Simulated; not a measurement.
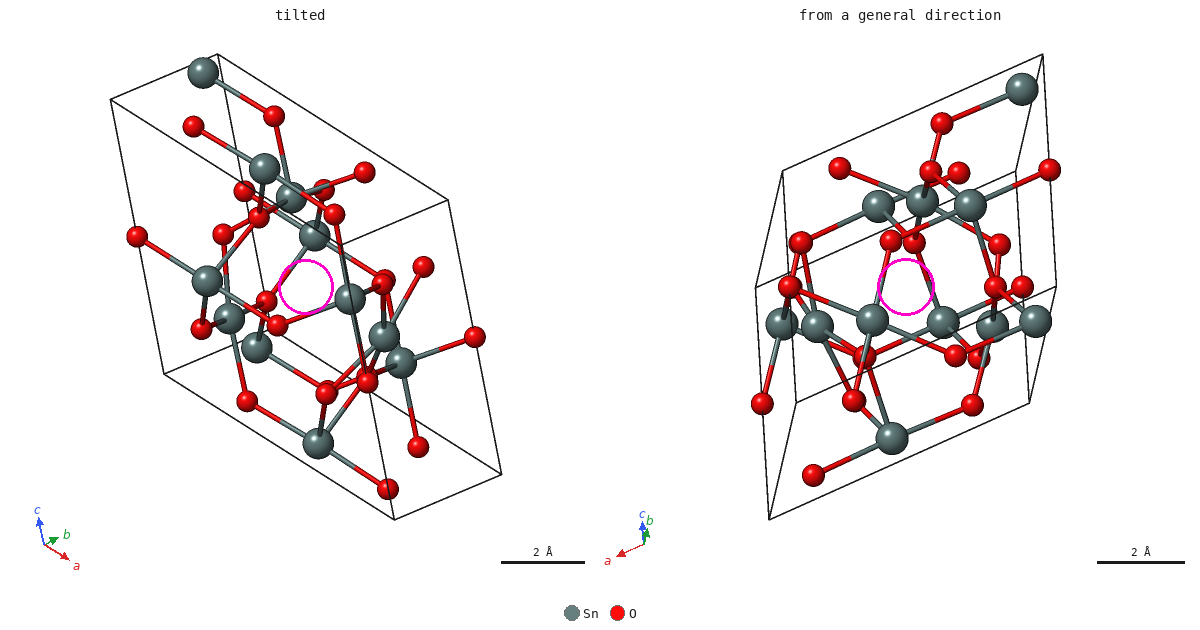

The crystal in a ball-and-stick representation, seen slightly off an axis and from a general direction. One supercell is framed, with atoms on its boundary repeated. The host is SnO$_{2}$, in a cell of 24 sites, and the cell carries a charge of +1. A ring marks the defect's site.

Q: Name the defect and give its surroundings.

A: An oxygen vacancy. Around the empty site lie three Sn and one O at about 2.2 to 2.5 Å.

The calculation used DFT PBE, scalar-relativistic, plane waves, PAW, with plane-wave cutoff 420 eV, Brillouin-zone sampling on a 3×3×3 mesh, Gaussian smearing of 0.01 eV, collinear spins.

Q: Is the defect magnetic?

A: Yes, a net moment of 0.1 μB per cell in this solution, though bands are partly filled on the k-mesh, so it needn't be a moment of the defect.

The atoms were relaxed in the host's cell with the program, DFT PBE, scalar-relativistic, plane waves, PAW.

Cost: the PBE relaxation behind this (23 atoms in its input) took 2.6 min (wall time) on 4 threads of Arm Neoverse V1, with a peak memory of 1.5 GiB. The machine was shared, so the time is rough. The program was a development build.
